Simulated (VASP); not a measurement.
## Energy of TiAs along an even scaling of the cell

System: TiAs (P6₃/mmc, 8 atoms in the cell).
Method: Kohn-Sham DFT of a periodic cell, PBE, VASP PAW PBE potentials, recommended, no spin polarisation (VASP 6.6.1).

The 7 runs differ only in the geometry, by an even scaling of the cell at fixed fractional positions. The structure derives from an entry of the Crystallography Open Database.

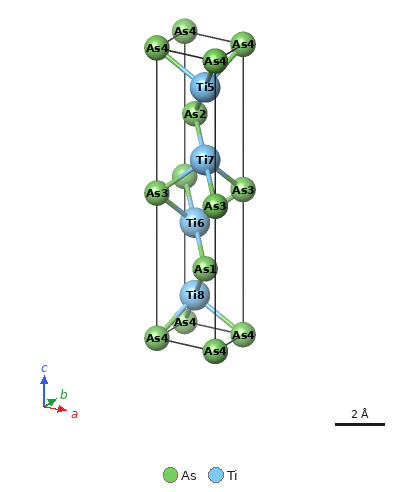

Figure 1. The structure of run 4 (ball-and-stick view of the cell of the calculation, seen slightly off an axis; atoms are numbered from 1 in the order of the input).

## INCAR of run 4
```
PREC = Accurate ; ENCUT = 520
EDIFF = 1E-7 ; ISMEAR = -1
SIGMA = 0.05 ; LREAL = False
LASPH = True ; NELM = 100
ALGO = Normal ; ISIF = 2
LWAVE = False ; LCHARG = False
GGA = PE ; NBANDS = 44
```

## KPOINTS of run 4
```
Automatic mesh
0
Gamma
  8 8 3
```

## POSCAR of run 4
```
TiAs
1.0
    3.6500000000      0.0000000000      0.0000000000
   -1.8250000000      3.1609927238      0.0000000000
    0.0000000000      0.0000000000     12.3000000000
As Ti
4 4
Direct
    0.6666666667      0.3333333333      0.2500000000
    0.3333333333      0.6666666667      0.7500000000
    0.0000000000      0.0000000000      0.5000000000
    0.0000000000      0.0000000000      0.0000000000
    0.6666666667      0.3333333333      0.8750000000
    0.3333333333      0.6666666667      0.3750000000
    0.6666666667      0.3333333333      0.6250000000
    0.3333333333      0.6666666667      0.1250000000
```

Command:
```bash
cat potpaw_PBE.64/As/POTCAR potpaw_PBE.64/Ti_sv/POTCAR > POTCAR
mpirun -np 1 vasp_std > vasp.out
```

Run 2 has the same physical settings and fractional positions; its lattice vectors (Å) are:
```
   3.600670    0.000000    0.000000
  -1.800335    3.118271    0.000000
   0.000000    0.000000   12.133763
```

## Results, with one run withheld

| run | volume per atom (Å³) | free energy per atom, from the lowest run given (meV) | pressure (GPa) |
| --- | --- | --- | --- |
| 1 | 16.675 | 17.35 | 6.76 |
| 2 | 17.030 | ? | ? |
| 3 | 17.384 | 0.03 | 1.18 |
| 4 | 17.739 | 0.00 | −1.19 |
| 5 | 18.094 | 4.96 | −3.32 |
| 6 | 18.449 | 14.41 | −5.24 |
| 7 | 18.803 | 27.88 | −6.96 |

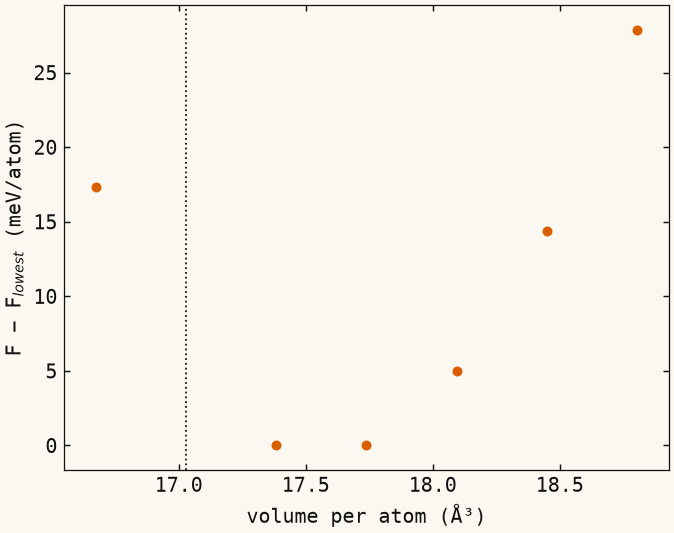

Figure 2. Free energy per atom of the runs given; the dotted line marks run 2.

Estimate the energy of run 2 from the others.

A cubic polynomial in V^(−2/3) (the Birch–Murnaghan form), fitted to the 6 runs given, misses them by at most 0.01 meV per atom. With x = V^(−2/3) − 0.14650 Å⁻², it reads F = 0.85386 − 1987.7 x + 6.5902e+05 x² + 5.1496e+05 x³ (meV per atom). At run 2 it gives 5.60 meV per atom, and the run itself gives 5.60. The slope of the fit gives a pressure −dF/dV of 3.86 GPa there, and the run prints 3.83 GPa. The fit has its minimum at 17.562 Å³ per atom, where V d²F/dV² gives 117 GPa. Cell shape and fractional positions are held, so this is the stiffness under even scaling; the relaxed bulk modulus wasn't computed.

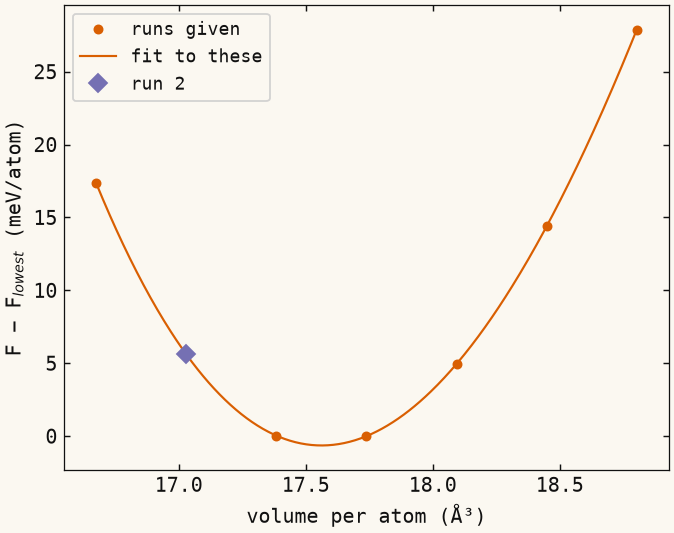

Figure 3. The fit and the withheld run.

## OSZICAR and lines of OUTCAR (run 2)
```
N       E                     dE             d eps       ncg     rms          rms(c)
DAV:   1     0.850146995631E+03    0.85015E+03   -0.33009E+04  1760   0.172E+03
DAV:   2     0.562682054214E+02   -0.79388E+03   -0.77462E+03  1760   0.527E+02
DAV:   3    -0.530281581913E+02   -0.10930E+03   -0.10670E+03  2680   0.166E+02
DAV:   4    -0.651331600374E+02   -0.12105E+02   -0.12032E+02  2696   0.492E+01
DAV:   5    -0.658182003819E+02   -0.68504E+00   -0.68440E+00  2608   0.109E+01    0.226E+01
DAV:   6    -0.575467198304E+02    0.82715E+01   -0.68654E+01  2280   0.481E+01    0.625E+00
DAV:   7    -0.572075017886E+02    0.33922E+00   -0.83227E+00  2380   0.169E+01    0.422E+00
DAV:   8    -0.571870004299E+02    0.20501E-01   -0.69006E-01  2532   0.436E+00    0.108E+00
DAV:   9    -0.571835956643E+02    0.34048E-02   -0.12551E-01  2492   0.219E+00    0.403E-01
DAV:  10    -0.571850730717E+02   -0.14774E-02   -0.58459E-03  2584   0.494E-01    0.708E-02
DAV:  11    -0.571850389222E+02    0.34150E-04   -0.10929E-03  2676   0.197E-01    0.416E-02
DAV:  12    -0.571850257150E+02    0.13207E-04   -0.13953E-04  2600   0.675E-02    0.622E-03
DAV:  13    -0.571850230881E+02    0.26269E-05   -0.46555E-06  2424   0.149E-02    0.312E-03
DAV:  14    -0.571850240347E+02   -0.94668E-06   -0.20440E-06  2500   0.838E-03    0.223E-03
DAV:  15    -0.571850238992E+02    0.13550E-06   -0.73405E-07  2024   0.470E-03    0.484E-04
DAV:  16    -0.571850239456E+02   -0.46407E-07   -0.39162E-08  1432   0.151E-03
   1 F= -.57185024E+02 E0= -.57160251E+02  d E =-.495454E-01
[... from OUTCAR:]
  free energy    TOTEN  =       -57.18502395 eV
  energy without entropy =      -57.13547857  energy(sigma->0) =      -57.16025126
 E-fermi :   8.2063     XC(G=0): -11.2883     alpha+bet :-14.7242
  free  energy   TOTEN  =       -57.1850239456 eV
  energy  without entropy=      -57.1354785687  energy(sigma->0) =      -57.16025126
```

Wall times with 8 atoms in the input: PBE single point, 92 s; PBE equation of state (6 runs), 1.7 to 2.4 min each. They ran on one MPI rank of Intel Xeon Platinum 8488C (Sapphire Rapids). Each time covers all that its run computed. The hosts were shared, so the times are rough.
